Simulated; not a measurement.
**Run report: Ag$_{12}$I, geometry relaxation (part 2 of 2)**

Continued. System: Ag$_{12}$I (slab, 13 atoms in the cell). Method: DFT PBE+D3(BJ), scalar-relativistic, plane waves, PAW, no spin polarisation; cutoff 420 eV, 6×6×1 k-mesh, Gaussian smearing of 0.1 eV. The structure derives from an entry of the Crystallography Open Database. The input holds or restrains some coordinates.

Geometry of the input (Å; fractional positions):
```
4.9888  0.0000  0.0000
-2.4944  4.3205  0.0000
0.0000  0.0000  26.0553
Ag -0.0000  0.3333  0.3262
Ag 0.3333  0.0000  0.3262
Ag 0.6667  0.6667  0.3262
Ag 0.3333  0.3333  0.4165
Ag 0.6667  0.0000  0.4165
Ag -0.0000  0.6667  0.4165
Ag 0.6667  0.3333  0.5062
Ag 0.0000  0.0000  0.5062
Ag 0.3333  0.6667  0.5062
Ag -0.0000  0.3333  0.5968
Ag 0.3333  0.0000  0.5968
Ag 0.6667  0.6667  0.5968
I  0.0000  0.8333  0.6912
```

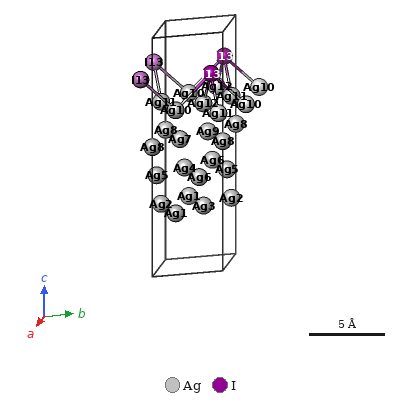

*The geometry at step 3 of the log (ball-and-stick view of the cell of the calculation, with the vacuum cut short, seen slightly off an axis; neighbours outside the cell are drawn fainter; atoms are numbered from 1 in the order of the input).*

Output, continued:
```
  k-point 0: bands = ["-87.8114", "-87.7955", "-87.7894", "-87.7866", "-87.7772", "-87.7614", "-87.7524", "-87.7303", "-87.6089", "-87.5942", "-87.5834", "-87.5711", "-51.3417", "-51.3239", "-51.3211", "-51.3163", "-51.3133", "-51.3075", "-51.3045", "-51.2936", "-51.2917", "-51.2805", "-51.2759", "-51.2607", "-51.2606", "-51.2504", "-51.2480", "-51.2352", "-51.2339", "-51.2185", "-51.2180", "-51.2133", "-51.2030", "-51.1905", "-51.1730", "-51.1726", "-51.1064", "-51.1055", "-51.1039", "-51.0993", "-51.0972", "-51.0970", "-51.0588", "-51.0573", "-51.0492", "-51.0350", "-51.0117", "-51.0114", "-40.9536", "-40.9300", "-40.9138", "-40.8304", "-40.8303", "-8.5480", "-3.3008", "-2.4353", "-2.1782", "-1.9925", "-1.4821", "-1.4734", "-1.4689", "-1.4480", "-1.4468", "-1.4359", "-1.1493", "-1.1320", "-1.1294", "-1.1072", "-0.9975", "-0.9184", "-0.8941", "-0.8932", "-0.7826", "-0.6509", "-0.5993", "-0.5949", "-0.5769", "-0.5732", "-0.5308", "-0.5265", "-0.5126", "-0.4908", "-0.4845", "-0.4180", "-0.4128", "-0.3910", "-0.3432", "-0.2945", "-0.2838", "-0.2726", "-0.1530", "-0.1521", "-0.1320", "-0.1294", "0.2752", "0.3041", "0.3567", "0.3704", "0.4216", "0.4226", "0.4482", "0.4499", "0.4859", "0.5290", "0.5530", "0.5995", "0.8128", "0.8569", "0.8650", "0.9675", "1.0045", "1.0815", "1.0870", "1.1008", "1.1026", "1.1446", "1.1510", "1.9745", "2.5683", "2.5906", "3.7812", "5.6481", "7.5636", "7.5812", "7.6820", "7.7582", "7.7931", "7.8325", "8.2104", "8.3634", "8.5054", "8.5058", "8.5854", "8.7600", "8.8585", "8.9403", "9.3984", "9.5281", "9.8256", "9.9251", "10.1698", "10.2017", "10.3127", "10.4156", "10.8816", "11.0066", "11.2517"]
  k-point 1: bands = ["-87.8106", "-87.7957", "-87.7900", "-87.7860", "-87.7777", "-87.7609", "-87.7530", "-87.7304", "-87.6090", "-87.5933", "-87.5839", "-87.5715", "-51.3406", "-51.3367", "-51.3308", "-51.3161", "-51.3128", "-51.3027", "-51.2962", "-51.2906", "-51.2884", "-51.2762", "-51.2723", "-51.2620", "-51.2538", "-51.2453", "-51.2432", "-51.2325", "-51.2305", "-51.2283", "-51.2212", "-51.2140", "-51.2027", "-51.1905", "-51.1808", "-51.1746", "-51.1209", "-51.1153", "-51.1063", "-51.1015", "-51.0793", "-51.0765", "-51.0584", "-51.0569", "-51.0497", "-51.0353", "-51.0225", "-51.0145", "-40.9536", "-40.9300", "-40.9139", "-40.8304", "-40.8302", "-8.5286", "-3.0528", "-2.2089", "-2.0117", "-1.8037", "-1.7518", "-1.6151", "-1.5859", "-1.5515", "-1.4727", "-1.3506", "-1.3173", "-1.2107", "-1.1838", "-1.1353", "-1.1092", "-1.0192", "-0.9834", "-0.9484", "-0.8109", "-0.7436", "-0.6835", "-0.6677", "-0.6242", "-0.5562", "-0.4927", "-0.4855", "-0.4626", "-0.4457", "-0.4166", "-0.3942", "-0.3762", "-0.3416", "-0.3073", "-0.2741", "-0.2267", "-0.1710", "-0.1577", "0.0014", "0.0143", "0.0974", "0.1450", "0.2027", "0.2891", "0.3218", "0.3729", "0.4193", "0.4496", "0.4839", "0.5060", "0.5964", "0.6620", "0.6835", "0.7253", "0.7789", "0.8368", "0.9645", "1.0116", "1.0926", "1.1331", "1.1564", "1.2099", "1.2588", "1.3078", "2.3400", "2.3980", "2.5483", "4.1971", "5.0540", "5.8271", "6.0088", "6.2265", "6.6148", "7.0919", "7.4300", "7.6444", "8.4377", "8.7730", "8.8644", "9.1477", "9.2891", "9.3942", "9.5412", "9.7419", "9.8249", "10.0892", "10.4193", "10.4937", "10.5889", "10.8654", "11.1072", "11.2005", "11.5242", "11.8011"]
  k-point 2: bands = ["-87.8089", "-87.7959", "-87.7915", "-87.7843", "-87.7791", "-87.7593", "-87.7545", "-87.7307", "-87.6091", "-87.5911", "-87.5853", "-87.5723", "-51.3514", "-51.3339", "-51.3265", "-51.3235", "-51.3111", "-51.3079", "-51.2921", "-51.2815", "-51.2754", "-51.2707", "-51.2639", "-51.2614", "-51.2516", "-51.2479", "-51.2409", "-51.2333", "-51.2309", "-51.2263", "-51.2226", "-51.2170", "-51.2045", "-51.1947", "-51.1879", "-51.1792", "-51.1334", "-51.1117", "-51.1098", "-51.1032", "-51.0583", "-51.0580", "-51.0575", "-51.0553", "-51.0508", "-51.0474", "-51.0358", "-51.0230", "-40.9536", "-40.9300", "-40.9139", "-40.8304", "-40.8302", "-8.4892", "-2.4013", "-2.0015", "-1.9153", "-1.8754", "-1.6868", "-1.6475", "-1.6207", "-1.6183", "-1.5915", "-1.4588", "-1.4291", "-1.3992", "-1.3403", "-1.2153", "-1.1139", "-1.0771", "-1.0296", "-0.9703", "-0.9220", "-0.8931", "-0.8161", "-0.7293", "-0.6635", "-0.6407", "-0.5812", "-0.5251", "-0.5034", "-0.4455", "-0.4033", "-0.3471", "-0.2996", "-0.2369", "-0.1794", "-0.1480", "-0.1136", "-0.0753", "-0.0624", "0.0444", "0.0863", "0.1047", "0.1844", "0.2577", "0.2858", "0.3731", "0.4255", "0.4909", "0.5264", "0.5759", "0.5944", "0.6944", "0.7784", "0.8015", "0.8936", "0.9415", "0.9948", "1.0482", "1.0919", "1.1690", "1.1914", "1.2132", "1.3026", "1.3272", "1.6704", "1.9953", "2.4566", "2.8577", "3.0139", "3.6951", "4.8137", "5.0171", "5.2228", "5.6198", "6.0271", "6.3130", "7.0919", "7.6493", "8.3976", "9.0114", "9.1213", "9.3160", "9.8362", "9.9221", "10.2072", "10.4350", "10.8436", "11.1936", "11.3468", "11.4318", "11.5334", "11.6680", "12.0491", "12.1691", "12.5561"]
  k-point 12: bands = ["-87.8080", "-87.7962", "-87.7922", "-87.7830", "-87.7802", "-87.7590", "-87.7547", "-87.7308", "-87.6092", "-87.5893", "-87.5867", "-87.5727", "-51.3560", "-51.3302", "-51.3234", "-51.3215", "-51.3081", "-51.3007", "-51.2962", "-51.2816", "-51.2790", "-51.2713", "-51.2673", "-51.2544", "-51.2490", "-51.2480", "-51.2418", "-51.2390", "-51.2375", "-51.2261", "-51.2217", "-51.2111", "-51.2024", "-51.1917", "-51.1893", "-51.1858", "-51.1375", "-51.1168", "-51.1014", "-51.0903", "-51.0820", "-51.0581", "-51.0539", "-51.0521", "-51.0434", "-51.0424", "-51.0367", "-51.0330", "-40.9536", "-40.9300", "-40.9139", "-40.8303", "-40.8302", "-8.4707", "-2.1565", "-2.0646", "-1.9842", "-1.8622", "-1.7371", "-1.7178", "-1.6390", "-1.5210", "-1.4711", "-1.3981", "-1.3094", "-1.2957", "-1.2909", "-1.2607", "-1.2105", "-1.1813", "-1.0734", "-1.0596", "-0.8861", "-0.8575", "-0.8522", "-0.7862", "-0.7131", "-0.7041", "-0.6620", "-0.6033", "-0.5114", "-0.4866", "-0.4685", "-0.4280", "-0.4239", "-0.2074", "-0.2039", "-0.1463", "-0.1371", "-0.0629", "0.0522", "0.0751", "0.1260", "0.2103", "0.2206", "0.3713", "0.4523", "0.4587", "0.5576", "0.6731", "0.6917", "0.7771", "0.8180", "0.8446", "0.8739", "0.9200", "1.0498", "1.0905", "1.0990", "1.1394", "1.1983", "1.2380", "1.2541", "1.3047", "1.3127", "1.3874", "1.4289", "1.4891", "2.0683", "2.2116", "2.5749", "3.7121", "4.0994", "4.3342", "5.1533", "5.6704", "5.8806", "5.9241", "6.0768", "7.6608", "8.1112", "8.3411", "9.0409", "9.4461", "10.0572", "10.2531", "10.4232", "10.5474", "10.6905", "11.1164", "11.4081", "11.7339", "11.8628", "12.2851", "12.4831", "12.6981", "12.8681"]
--- Relaxed structure (4 steps of the walk, 4 accepted, 0 SCFs on fresh bases) ---
  F+E_penalty+E_count = -98604.44955717 eV   max|allowed force component| = 2.013e-2 eV/Å
  atoms:
    - { symbol: Ag, position: [-2.7755575615628914e-17, 0.33333333330000003, 0.32622924940000003] }
    - { symbol: Ag, position: [0.33333333330000003, 0.0, 0.32622924940000003] }
    - { symbol: Ag, position: [0.6666666667, 0.6666666667, 0.32622924940000003] }
    - { symbol: Ag, position: [0.3333333333, 0.3333333333, 0.4164898087] }
    - { symbol: Ag, position: [0.6666666667000001, 0.0, 0.4164898087] }
    - { symbol: Ag, position: [-5.551115123125783e-17, 0.6666666667000001, 0.4164898087] }
    - { symbol: Ag, position: [0.6667596210504254, 0.33199885513203903, 0.5066162138792938] }
    - { symbol: Ag, position: [-2.168404344971009e-19, 0.0021254872901334087, 0.505918346475499] }
    - { symbol: Ag, position: [0.33324037894957464, 0.6652392340816138, 0.5066162138792938] }
    - { symbol: Ag, position: [-2.7755575615628914e-17, 0.33218312011421564, 0.597936478104647] }
    - { symbol: Ag, position: [0.3415620597992403, 0.004536962185765546, 0.595316409294853] }
    - { symbol: Ag, position: [0.6584379402007599, 0.6629749023865253, 0.595316409294853] }
    - { symbol: I, position: [-5.551115123125783e-17, 0.8339979142901767, 0.6866420516175938] }
```

Trajectory as extended XYZ (Å, eV, eV/Å), 4 frames, from step=1 to step=4:
```
13
Lattice="4.9888 0.0000 0.0000 -2.4944 4.3205 0.0000 0.0000 0.0000 26.0553" Properties=species:S:1:pos:R:3:forces:R:3 step=1 energy=-98604.41704
Ag   -0.8315    1.4402    8.5000    0.0003  -0.0005  -0.0052
Ag    1.6629    0.0000    8.5000   -0.0217  -0.0103  -0.0070
Ag    1.6629    2.8803    8.5000    0.0198   0.0137  -0.0070
Ag    0.8315    1.4402   10.8518    0.0009   0.0206  -0.0329
Ag    3.3259    0.0000   10.8518   -0.0183   0.0095  -0.0329
Ag   -1.6629    2.8803   10.8518    0.0185  -0.0321   0.0361
Ag    2.4944    1.4402   13.1889   -0.0342  -0.0489   0.1561
Ag    0.0000    0.0000   13.1889   -0.0254   0.0440   0.0001
Ag    0.0000    2.8803   13.1889    0.0595   0.0052   0.1561
Ag   -0.8315    1.4402   15.5493    0.0094  -0.0163   0.0991
Ag    1.6629    0.0000   15.5493    0.1385   0.0874   0.0123
Ag    1.6629    2.8803   15.5493   -0.1450  -0.0762   0.0123
I    -2.0787    3.6004   18.0093   -0.0022   0.0038  -0.3864
13
Lattice="4.9888 0.0000 0.0000 -2.4944 4.3205 0.0000 0.0000 0.0000 26.0553" Properties=species:S:1:pos:R:3:forces:R:3 step=2 energy=-98604.44230
Ag   -0.8315    1.4402    8.5000   -0.0009   0.0016  -0.0095
Ag    1.6629    0.0000    8.5000   -0.0269  -0.0142  -0.0129
Ag    1.6629    2.8803    8.5000    0.0257   0.0162  -0.0129
Ag    0.8315    1.4402   10.8518    0.0136   0.0405  -0.0031
Ag    3.3259    0.0000   10.8518   -0.0418   0.0085  -0.0031
Ag   -1.6629    2.8803   10.8518    0.0293  -0.0507   0.1116
Ag    2.4928    1.4321   13.2116    0.0573   0.0316  -0.1834
Ag   -0.0056    0.0097   13.1829    0.0016  -0.0027  -0.0634
Ag    0.0078    2.8777   13.2116   -0.0560  -0.0338  -0.1834
Ag   -0.8287    1.4354   15.5546    0.0089  -0.0154   0.1193
Ag    1.7012    0.0232   15.4928   -0.0791  -0.0351   0.1185
Ag    1.6238    2.8588   15.4928    0.0699   0.0509   0.1185
I    -2.0794    3.6016   17.8692   -0.0015   0.0026   0.0037
13
Lattice="4.9888 0.0000 0.0000 -2.4944 4.3205 0.0000 0.0000 0.0000 26.0553" Properties=species:S:1:pos:R:3:forces:R:3 step=3 energy=-98604.44956
Ag   -0.8315    1.4402    8.5000   -0.0007   0.0012  -0.0090
Ag    1.6629    0.0000    8.5000   -0.0266  -0.0136  -0.0112
Ag    1.6629    2.8803    8.5000    0.0251   0.0162  -0.0112
Ag    0.8315    1.4402   10.8518    0.0121   0.0332  -0.0248
Ag    3.3259    0.0000   10.8518   -0.0348   0.0061  -0.0248
Ag   -1.6629    2.8803   10.8518    0.0249  -0.0431   0.0767
Ag    2.4982    1.4344   13.2000    0.0090   0.0032  -0.0071
Ag   -0.0053    0.0092   13.1819   -0.0013   0.0023   0.0070
Ag    0.0031    2.8741   13.2000   -0.0073  -0.0061  -0.0071
Ag   -0.8286    1.4352   15.5794    0.0010  -0.0018   0.0202
Ag    1.6927    0.0196   15.5111   -0.0005  -0.0010  -0.0107
Ag    1.6311    2.8644   15.5111    0.0011   0.0000  -0.0107
I    -2.0803    3.6033   17.8907   -0.0019   0.0033   0.0129
13
Lattice="4.9888 0.0000 0.0000 -2.4944 4.3205 0.0000 0.0000 0.0000 26.0553" Properties=species:S:1:pos:R:3:forces:R:3 step=4 energy=-98604.44956
Ag   -0.8315    1.4402    8.5000   -0.0007   0.0012  -0.0090
Ag    1.6629    0.0000    8.5000   -0.0266  -0.0136  -0.0112
Ag    1.6629    2.8803    8.5000    0.0251   0.0162  -0.0112
Ag    0.8315    1.4402   10.8518    0.0121   0.0332  -0.0248
Ag    3.3259    0.0000   10.8518   -0.0348   0.0061  -0.0248
Ag   -1.6629    2.8803   10.8518    0.0249  -0.0431   0.0766
Ag    2.4982    1.4344   13.2000    0.0090   0.0032  -0.0072
Ag   -0.0053    0.0092   13.1819   -0.0013   0.0023   0.0070
Ag    0.0031    2.8741   13.2000   -0.0073  -0.0061  -0.0072
Ag   -0.8286    1.4352   15.5794    0.0010  -0.0018   0.0201
Ag    1.6927    0.0196   15.5111   -0.0005  -0.0010  -0.0107
Ag    1.6311    2.8644   15.5111    0.0011   0.0000  -0.0107
I    -2.0803    3.6033   17.8907   -0.0019   0.0033   0.0129
```

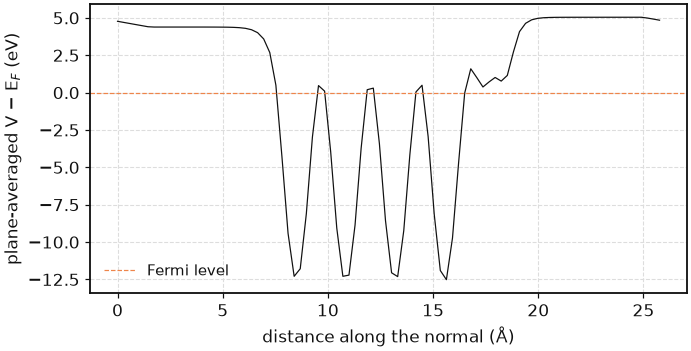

*Plane average of the electrostatic potential energy of an electron across the cell, from the Fermi level.*

The vacuum level lies 5.04 eV above the Fermi level on the upper side and 4.38 eV on the lower.

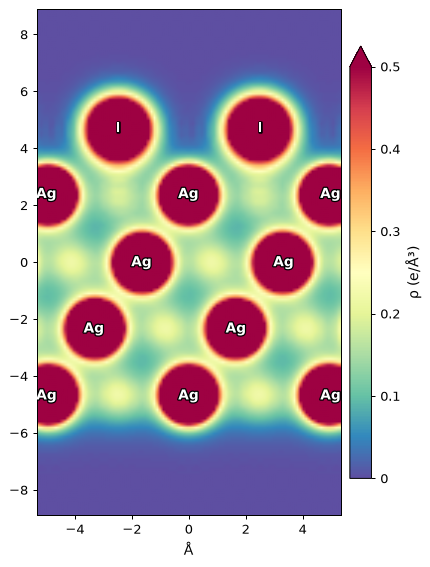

*Valence pseudo-density on the (100) plane of the calculation cell, a cut from vacuum to vacuum.*

The density dies away to nearly zero in the vacuum. The plotted fields are those of the smooth pseudo-waves, so they aren't physical inside the PAW spheres.

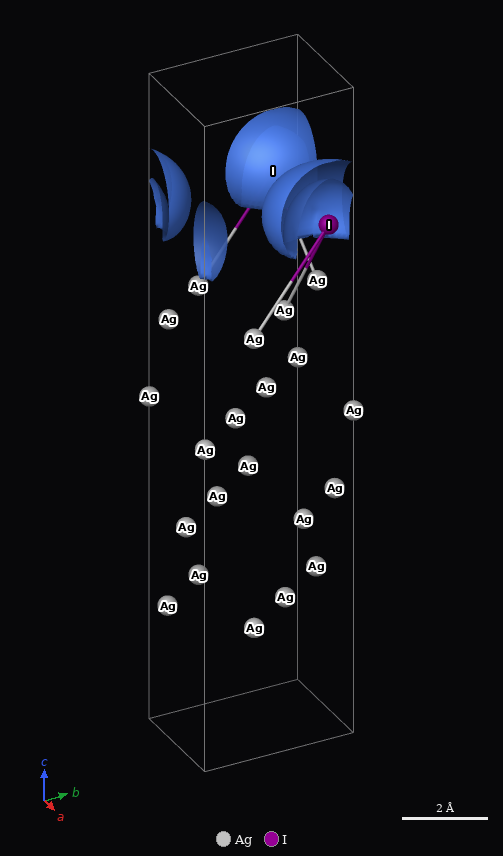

*Isosurface of the ELF at 0.7 (blue), seen slightly off an axis. Core shells and regions of very low density are left out. Sticks mark near contacts.*

Profiles from the grid: Ag–I (2.80 Å): the ELF peaks at about 0.60 in the valence shell of I, 1.1 Å from its nucleus, and drops to about 0.15 between the two atoms; no shared pair; the contact is polar.

Summary:

- outcome: converged under the restraints of the input
- electrons treated: 245
- free energy: −98604.4496 eV
- work function, top face: 5.04 eV
- work function, bottom face: 4.38 eV
- Fermi energy: 4.095 eV
- gap on the k-point mesh: none (metallic)
- final volume: 561.60 Å³
- work function (upper face): 5.04 eV
- largest force (length of the vector) at the end, held atoms and coordinates included: 0.091 eV/Å
- wall time: 82 s (CPU time 5.3 min)
- peak memory: 2.2 GiB

Remarks:

Warnings of the run: the exchange-correlation potential is rough where the density is thin. The cell holds an odd number of electrons but the run has no spin polarisation.

Hardware used: 4 threads of Intel Xeon Platinum 8488C (Sapphire Rapids). The host was shared with other jobs. The program was a development build.
